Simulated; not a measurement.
**K$_{7}$Na$_{4}$Cl$_{12}$ (charge −1): nudged elastic band (part 3 of 3)**

K$_{7}$Na$_{4}$Cl$_{12}$ (defect cell, 23 atoms in the cell, total charge −1); DFT PBEsol, scalar-relativistic, plane waves, PAW, no spin polarisation; cutoff 420 eV, 3×3×2 k-mesh, Gaussian smearing of 0.05 eV. The structure derives from a Materials Project entry. It belongs to a series of runs on one base structure; here: band between the two ends.

Geometry of the input (Å; fractional positions):
```
8.5028  0.0000  0.0000
-4.2514  7.3637  0.0000
0.0000  0.0000  10.5135
K  0.1660  0.8330  0.6776
K  0.6670  0.3340  0.6776
K  0.6670  0.8330  0.6776
K  0.3313  0.1687  0.3287
K  0.3313  0.6625  0.3287
K  0.8375  0.1687  0.3287
K  0.8333  0.6667  0.3176
Na 0.0042  0.0084  -0.0074
Na 0.0042  0.4958  -0.0074
Na 0.5000  0.0000  -0.0004
Na 0.4916  0.4958  -0.0074
Cl 0.1667  0.3333  0.1461
Cl 0.1683  0.8341  0.1461
Cl 0.6659  0.3317  0.1461
Cl 0.6659  0.8341  0.1461
Cl 0.3387  0.1613  0.8618
Cl 0.3387  0.6773  0.8618
Cl 0.8227  0.1613  0.8618
Cl 0.8333  0.6667  0.8581
Cl -0.0062  -0.0125  0.4935
Cl -0.0062  0.5062  0.4935
Cl 0.5000  0.0000  0.4997
Cl 0.5125  0.5062  0.4935
```

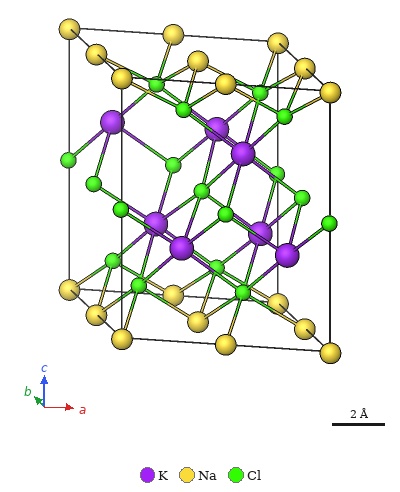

*The starting structure (ball-and-stick view of the cell of the calculation, seen slightly off an axis).*

### Output, continued
```
--- NEB band (7 images, 5 band iterations, 180 SCF iterations) ---
  forward barrier  = 0.687585 eV
  backward barrier = 0.687585 eV
  lagrangian_above_aufbau_ev (what the smearing adds, to first order; not taken off the barriers): saddle image -0.000000 eV, end points -0.000000 and -0.000000 eV
  climbing image's point = of an order that was not read
  energies are F+E_penalty+E_count in eV, relative to image 0
  image     s (Å)  Δ vs image 0  max|band force component| (eV/Å)
      0    0.0000      0.000000                                 —
      1    0.8217      0.164284                          1.422e-2
      2    1.6435      0.509192                          2.243e-2
  *   3    2.4653      0.687585                          3.339e-2
      4    3.2870      0.509192                          2.243e-2
      5    4.1088      0.164283                          1.422e-2
      6    4.9305      0.000000                                 —
  climbing-image geometry (image 3):
  cell:  # Å, volume = 658.2707 Å³
    - [8.5028257657, 0.0, 0.0]
    - [-4.2514128828, 7.363663117, 0.0]
    - [0.0, 0.0, 10.513500195]
  atoms:
    - { symbol: K, position: [0.1655787629721295, 0.5827893840717701, 0.6729147935309213] }
    - { symbol: K, position: [0.6286111281318998, 0.3143055430481614, 0.6704982699035513] }
    - { symbol: K, position: [0.7057956476579343, 0.852897846172169, 0.6839716256296401] }
    - { symbol: K, position: [0.33192125172203, 0.16596062788832375, 0.33889432928630975] }
    - { symbol: K, position: [0.31862150914835236, 0.6593107235440826, 0.31401402005616713] }
    - { symbol: K, position: [0.8175635860728845, 0.14076634946742203, 0.31975213926471696] }
    - { symbol: K, position: [0.8175635614794328, 0.6767972144264367, 0.31975212303774436] }
    - { symbol: Na, position: [0.014951011190007612, 0.007475526027840943, -0.013744428614249172] }
    - { symbol: Na, position: [0.010190487800412151, 0.5050952565606619, 0.01001799227347043] }
    - { symbol: Na, position: [0.5120010498982811, 0.021093609276124446, -0.0012633917185046765] }
    - { symbol: Na, position: [0.512001061940943, 0.49090745932969615, -0.0012633888450990108] }
    - { symbol: Cl, position: [0.163962134966632, 0.3245424760360197, 0.14878575813913292] }
    - { symbol: Cl, position: [0.1639621574839522, 0.8394196662830852, 0.1487857716067885] }
    - { symbol: Cl, position: [0.6661355553314894, 0.33306776413694844, 0.1514496708296013] }
    - { symbol: Cl, position: [0.6708311209192636, 0.8354155773141818, 0.13792142922949696] }
    - { symbol: Cl, position: [0.344071057472281, 0.1720355236324715, 0.8679986040242886] }
    - { symbol: Cl, position: [0.3801333541057064, 0.6900666976438672, 0.8911670016290856] }
    - { symbol: Cl, position: [0.8527052441759815, 0.19832120500411726, 0.8503311117303847] }
    - { symbol: Cl, position: [0.8527052085975626, 0.6543840273268707, 0.8503310857821637] }
    - { symbol: Cl, position: [-0.004888646040184899, -0.002444340088550054, 0.4896955486596034] }
    - { symbol: Cl, position: [-0.05776338115936286, 0.47111831446930574, 0.45951516147532306] }
    - { symbol: Cl, position: [0.4833402218855557, -0.03197927533500529, 0.5063473566491369] }
    - { symbol: Cl, position: [0.4833402474968152, 0.5153194905139971, 0.5063473784403255] }
```

### The last band as extended XYZ (Å, eV, eV/Å)
```
23
Lattice="8.5028 0.0000 0.0000 -4.2514 7.3637 0.0000 0.0000 0.0000 10.5135" Properties=species:S:1:pos:R:3:forces:R:3 image=0 energy=-29284.78737
K    -2.1299    6.1339    7.1240   -0.0017  -0.0010  -0.0086
K     4.2514    2.4594    7.1240    0.0000   0.0020  -0.0086
K     2.1299    6.1339    7.1240    0.0018  -0.0010  -0.0086
K     2.0993    1.2425    3.4554    0.0033  -0.0019  -0.0079
K     0.0000    4.8786    3.4554    0.0000   0.0038  -0.0079
K     6.4035    1.2425    3.4554   -0.0033  -0.0019  -0.0079
K     4.2514    4.9091    3.3388    0.0000   0.0000  -0.0105
Na    0.0000    0.0617   -0.0773    0.0000   0.0075  -0.0019
Na   -2.0723    3.6510   -0.0773    0.0065  -0.0037  -0.0019
Na    4.2514    0.0000   -0.0041    0.0000   0.0000   0.0151
Na    2.0723    3.6510   -0.0773   -0.0065  -0.0037  -0.0019
Cl    0.0000    2.4546    1.5365    0.0000   0.0000  -0.0055
Cl   -2.1153    6.1424    1.5359    0.0024   0.0014   0.0051
Cl    4.2514    2.4426    1.5359    0.0000  -0.0028   0.0051
Cl    2.1153    6.1424    1.5359   -0.0024   0.0014   0.0051
Cl    2.1936    1.1881    9.0607   -0.0017   0.0010   0.0015
Cl    0.0000    4.9876    9.0607    0.0000  -0.0019   0.0015
Cl    6.3092    1.1881    9.0607    0.0017   0.0010   0.0015
Cl    4.2514    4.9091    9.0215    0.0000   0.0000   0.0028
Cl    0.0000   -0.0920    5.1889    0.0000  -0.0022   0.0078
Cl   -2.2054    3.7278    5.1889   -0.0019   0.0011   0.0078
Cl    4.2514    0.0000    5.2537    0.0000   0.0000   0.0098
Cl    2.2054    3.7278    5.1889    0.0019   0.0011   0.0078
23
Lattice="8.5028 0.0000 0.0000 -4.2514 7.3637 0.0000 0.0000 0.0000 10.5135" Properties=species:S:1:pos:R:3:forces:R:3 image=1 energy=-29284.62309
K    -1.8398    5.6171    7.0989   -0.1637   0.2792   0.0018
K     4.0938    2.3993    7.0747    0.0471   0.0207   0.0039
K     2.2648    6.2426    7.1680   -0.0403  -0.0272   0.0051
K     2.1044    1.2668    3.5270    0.0037  -0.0055  -0.0173
K    -0.0691    4.8648    3.3680    0.0126  -0.0104   0.0291
K     6.4038    1.1092    3.4147    0.0254   0.0063   0.0159
K     4.1675    4.9359    3.3422    0.0308  -0.0201  -0.0082
Na    0.0282    0.0916   -0.1295   -0.0051  -0.0086   0.0103
Na   -2.0485    3.6910    0.0146    0.0131  -0.0159  -0.0354
Na    4.2661    0.0749   -0.0016    0.0101  -0.0374  -0.0021
Na    2.1738    3.5985   -0.0517   -0.0237  -0.0119  -0.0160
Cl    0.0130    2.4179    1.5492    0.0021  -0.0015  -0.0064
Cl   -2.1549    6.1839    1.5515    0.0125  -0.0170  -0.0024
Cl    4.2443    2.4491    1.5683    0.0092  -0.0153   0.0058
Cl    2.1215    6.1411    1.4856   -0.0035  -0.0143   0.0042
Cl    2.2051    1.1455    9.0552   -0.0036  -0.0467  -0.0226
Cl    0.1665    4.9963    9.1930   -0.0395  -0.0266  -0.0574
Cl    6.3126    1.3214    9.0347   -0.0042  -0.0545   0.0224
Cl    4.3544    4.8740    8.9899   -0.0437  -0.0014   0.0218
Cl    0.0684   -0.1150    5.2139    0.0414  -0.0369   0.0261
Cl   -2.3254    3.5551    5.0283    0.0483   0.0300   0.0753
Cl    4.2461   -0.1056    5.2834    0.0202   0.0369  -0.0278
Cl    2.0720    3.8132    5.2309    0.0508  -0.0217  -0.0262
23
Lattice="8.5028 0.0000 0.0000 -4.2514 7.3637 0.0000 0.0000 0.0000 10.5135" Properties=species:S:1:pos:R:3:forces:R:3 image=2 energy=-29284.27818
K    -1.4717    4.9846    7.0814   -0.1656   0.3197   0.0043
K     4.0270    2.3474    7.0581    0.0334   0.0135  -0.0068
K     2.3416    6.2755    7.1829   -0.0215  -0.0161   0.0187
K     2.1054    1.2500    3.5521    0.0001  -0.0004  -0.0113
K    -0.0849    4.8556    3.3206    0.0080  -0.0159   0.0153
K     6.3722    1.0488    3.3761    0.0238  -0.0117   0.0049
K     4.1102    4.9631    3.3527    0.0234  -0.0161  -0.0092
Na    0.0655    0.0842   -0.1413    0.0042   0.0056   0.0067
Na   -2.0520    3.7020    0.0784    0.0131  -0.0185  -0.0211
Na    4.2694    0.1268   -0.0091    0.0124  -0.0255  -0.0072
Na    2.2383    3.6001   -0.0213   -0.0133  -0.0182  -0.0130
Cl    0.0109    2.3991    1.5619    0.0020  -0.0048  -0.0040
Cl   -2.1682    6.1859    1.5581    0.0088  -0.0144   0.0004
Cl    4.2473    2.4551    1.5862    0.0066  -0.0103   0.0059
Cl    2.1389    6.1436    1.4585    0.0033  -0.0167  -0.0077
Cl    2.2069    1.2190    9.1094   -0.0063  -0.0384   0.0006
Cl    0.2693    5.0312    9.3122    0.0125  -0.0389  -0.0180
Cl    6.3497    1.3986    8.9914   -0.0114  -0.0499   0.0245
Cl    4.4489    4.8533    8.9434   -0.0154   0.0094   0.0002
Cl    0.0110   -0.0659    5.1673    0.0329  -0.0344   0.0080
Cl   -2.4250    3.4718    4.8932    0.0244  -0.0179   0.0439
Cl    4.2268   -0.1927    5.3198   -0.0106   0.0095  -0.0086
Cl    1.9852    3.8177    5.2772    0.0353  -0.0098  -0.0264
23
Lattice="8.5028 0.0000 0.0000 -4.2514 7.3637 0.0000 0.0000 0.0000 10.5135" Properties=species:S:1:pos:R:3:forces:R:3 image=3 energy=-29284.09979
K    -1.0698    4.2915    7.0747    0.0334   0.0193   0.0010
K     4.0087    2.3144    7.0493    0.0229   0.0132  -0.0131
K     2.3752    6.2805    7.1909   -0.0111  -0.0064   0.0269
K     2.1167    1.2221    3.5630   -0.0008  -0.0005  -0.0072
K    -0.0938    4.8549    3.3014   -0.0027  -0.0016   0.0050
K     6.3531    1.0366    3.3617    0.0102  -0.0006  -0.0043
K     4.0743    4.9837    3.3617    0.0046   0.0092  -0.0043
Na    0.0953    0.0550   -0.1445    0.0151   0.0087   0.0066
Na   -2.0607    3.7194    0.1053    0.0007   0.0004  -0.0133
Na    4.2638    0.1553   -0.0133   -0.0070  -0.0027  -0.0132
Na    2.2664    3.6149   -0.0133   -0.0058  -0.0047  -0.0132
Cl    0.0144    2.3898    1.5643   -0.0022   0.0005   0.0006
Cl   -2.1746    6.1812    1.5643   -0.0007  -0.0022   0.0006
Cl    4.2480    2.4526    1.5923    0.0003   0.0001   0.0023
Cl    2.1523    6.1517    1.4500   -0.0008  -0.0004  -0.0160
Cl    2.1942    1.2668    9.1257   -0.0152  -0.0088   0.0185
Cl    0.2984    5.0814    9.3693    0.0253   0.0146   0.0261
Cl    6.4073    1.4604    8.9400    0.0018  -0.0181  -0.0026
Cl    4.4683    4.8187    8.9400   -0.0147   0.0106  -0.0026
Cl   -0.0312   -0.0180    5.1484    0.0057   0.0033  -0.0013
Cl   -2.4941    3.4692    4.8311   -0.0259  -0.0149   0.0056
Cl    4.2457   -0.2355    5.3235   -0.0175  -0.0079  -0.0011
Cl    1.9189    3.7946    5.3235   -0.0156  -0.0113  -0.0011
23
Lattice="8.5028 0.0000 0.0000 -4.2514 7.3637 0.0000 0.0000 0.0000 10.5135" Properties=species:S:1:pos:R:3:forces:R:3 image=4 energy=-29284.27818
K    -0.6704    3.5969    7.0814    0.1941  -0.3032   0.0043
K     4.0464    2.3137    7.0581    0.0284   0.0222  -0.0068
K     2.3541    6.2538    7.1829   -0.0247  -0.0106   0.0187
K     2.1352    1.1983    3.5521   -0.0003   0.0003  -0.0113
K    -0.0888    4.8623    3.3206   -0.0097   0.0149   0.0153
K     6.3533    1.0780    3.3527   -0.0023   0.0284  -0.0092
K     4.0944    4.9941    3.3761    0.0018   0.0264   0.0049
Na    0.1057    0.0146   -0.1413    0.0069   0.0008   0.0067
Na   -2.0714    3.7356    0.0784   -0.0094   0.0206  -0.0211
Na    4.2369    0.1383   -0.0213   -0.0224  -0.0024  -0.0130
Na    2.2445    3.6340   -0.0091   -0.0159   0.0235  -0.0072
Cl    0.0216    2.3930    1.5581   -0.0080   0.0148   0.0004
Cl   -2.1682    6.1736    1.5619   -0.0031   0.0041  -0.0040
Cl    4.2498    2.4507    1.5862   -0.0056   0.0109   0.0059
Cl    2.1385    6.1442    1.4585   -0.0128   0.0112  -0.0077
Cl    2.1591    1.3018    9.1094   -0.0364   0.0137   0.0006
Cl    0.2404    5.0813    9.3122   -0.0274   0.0302  -0.0180
Cl    6.4275    1.4262    8.9434    0.0005  -0.0181   0.0002
Cl    4.3861    4.7997    8.9914   -0.0489   0.0151   0.0245
Cl   -0.0516    0.0425    5.1673   -0.0133   0.0457   0.0080
Cl   -2.4573    3.5276    4.8932   -0.0033   0.0300   0.0439
Cl    4.2988   -0.1896    5.2772    0.0092   0.0355  -0.0264
Cl    1.9465    3.7568    5.3198    0.0029  -0.0140  -0.0086
23
Lattice="8.5028 0.0000 0.0000 -4.2514 7.3637 0.0000 0.0000 0.0000 10.5135" Properties=species:S:1:pos:R:3:forces:R:3 image=5 energy=-29284.62309
K    -0.3068    2.9618    7.0989    0.1600  -0.2813   0.0018
K     4.1248    2.3457    7.0747    0.0415   0.0304   0.0039
K     2.2872    6.2037    7.1680   -0.0437  -0.0213   0.0051
K     2.1493    1.1890    3.5270   -0.0030   0.0059  -0.0173
K    -0.0729    4.8715    3.3680   -0.0027   0.0162   0.0291
K     6.3584    1.1413    3.3422   -0.0020   0.0367  -0.0082
K     4.1625    4.9912    3.4147    0.0182   0.0188   0.0159
Na    0.0934   -0.0214   -0.1295   -0.0100  -0.0001   0.0103
Na   -2.0792    3.7441    0.0146   -0.0073   0.0193  -0.0354
Na    4.2032    0.0833   -0.0517   -0.0222  -0.0146  -0.0160
Na    2.1980    3.6571   -0.0016   -0.0273   0.0274  -0.0021
Cl    0.0265    2.4056    1.5515   -0.0084   0.0194  -0.0024
Cl   -2.1510    6.1660    1.5492   -0.0002   0.0026  -0.0064
Cl    4.2431    2.4511    1.5683   -0.0087   0.0156   0.0058
Cl    2.1276    6.1304    1.4856   -0.0141   0.0042   0.0042
Cl    2.0946    1.3369    9.0552   -0.0422   0.0202  -0.0226
Cl    0.1587    5.0097    9.1930   -0.0427  -0.0209  -0.0574
Cl    6.3982    1.3340    8.9899   -0.0231  -0.0371   0.0218
Cl    4.3006    4.8062    9.0347   -0.0493   0.0236   0.0224
Cl   -0.0654    0.1168    5.2139   -0.0112   0.0543   0.0261
Cl   -2.3353    3.5722    5.0283    0.0501   0.0268   0.0753
Cl    4.3384   -0.1122    5.2309    0.0066   0.0549  -0.0262
Cl    2.0316    3.7300    5.2834    0.0420  -0.0010  -0.0278
23
Lattice="8.5028 0.0000 0.0000 -4.2514 7.3637 0.0000 0.0000 0.0000 10.5135" Properties=species:S:1:pos:R:3:forces:R:3 image=6 energy=-29284.78737
K    -0.0042    2.4521    7.1240   -0.0017  -0.0010  -0.0086
K     4.2556    2.4521    7.1240    0.0017  -0.0010  -0.0086
K     2.1257    6.1413    7.1240    0.0000   0.0020  -0.0086
K     2.1257    1.1968    3.4554    0.0000   0.0038  -0.0079
K    -0.0264    4.9244    3.4554    0.0033  -0.0019  -0.0079
K     6.3771    1.2273    3.3388    0.0000   0.0000  -0.0105
K     4.2778    4.9244    3.4554   -0.0033  -0.0019  -0.0079
Na    0.0534   -0.0309   -0.0773    0.0065  -0.0037  -0.0019
Na   -2.1257    3.7435   -0.0773    0.0000   0.0075  -0.0019
Na    4.1980   -0.0309   -0.0773   -0.0065  -0.0037  -0.0019
Na    2.1257    3.6818   -0.0041    0.0000   0.0000   0.0151
Cl    0.0104    2.4605    1.5359    0.0024   0.0014   0.0051
Cl   -2.1257    6.1364    1.5365    0.0000   0.0000  -0.0055
Cl    4.2410    2.4605    1.5359   -0.0024   0.0014   0.0051
Cl    2.1257    6.1244    1.5359    0.0000  -0.0028   0.0051
Cl    2.1257    1.3057    9.0607    0.0000  -0.0019   0.0015
Cl    0.0679    4.8699    9.0607   -0.0017   0.0010   0.0015
Cl    6.3771    1.2273    9.0214    0.0000   0.0000   0.0028
Cl    4.1835    4.8699    9.0607    0.0017   0.0010   0.0015
Cl   -0.0797    0.0460    5.1889   -0.0019   0.0011   0.0078
Cl   -2.1257    3.5898    5.1889    0.0000  -0.0021   0.0078
Cl    4.3311    0.0460    5.1889    0.0019   0.0011   0.0078
Cl    2.1257    3.6818    5.2537    0.0000   0.0000   0.0098
```

Cost: the PBEsol path search behind this (23 atoms in its input) took 14 min (wall time) on 4 threads of Arm Neoverse V1, with a peak memory of 4.4 GiB. Launch command: `dft run input.yaml --threads 4 --pin off --max-ram 9216MiB --backend cpu --events-out ev --progress --plain --runs-dir out`. The host was shared, and the program was a development build.
